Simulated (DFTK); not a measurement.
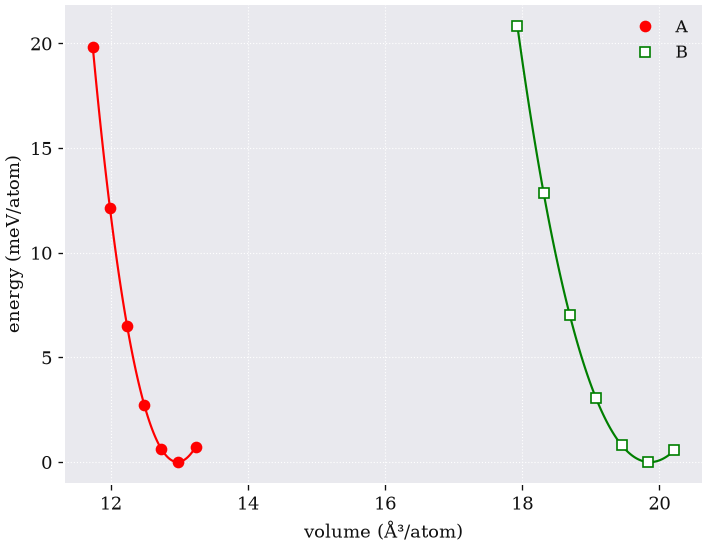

The figure compares two calculations of the energy against volume, each curve from its own zero. The first is for KF, space group Fm-3m (No. 225).

The cell holds 2 atoms.

Calculation (DFTK 0.8.2): plane-wave DFT, no spin polarisation; energies at scaled volumes of the given cell, shape and fractions fixed, counted from the fit's minimum, third-order Birch-Murnaghan fit. Level: PBE.

- k mesh: 9×9×9
- occupations: Fermi–Dirac
- smearing width: 0.05 eV
- potentials: dojo.nc.sr.pbe.v0_4_1.standard
- wave cutoff: 1143 eV

In the second, K is replaced by Na on all its sites, which gives NaF in the same structure. The second calculation uses wave cutoff 1197.301 eV and k mesh 10×10×10.

> Which of A and B is the second calculation, and what did the change do?

A. The equilibrium volume falls from 19.86 to 12.97 Å³/atom (−35 %) and the bulk modulus rises from 29.1 to 44.8 GPa (+54 %).

V0 and the bulk modulus come from third-order Birch–Murnaghan fits.

Of two timed runs behind this (PBE equation of state; inputs of 2 atoms), the shorter needed 12 min of wall time and the longer 16 min, on one thread of Intel Xeon 6975P-C (Granite Rapids) or Intel Xeon Platinum 8259CL (Skylake/Cascade Lake). The hosts were shared with other jobs, which can slow a run.
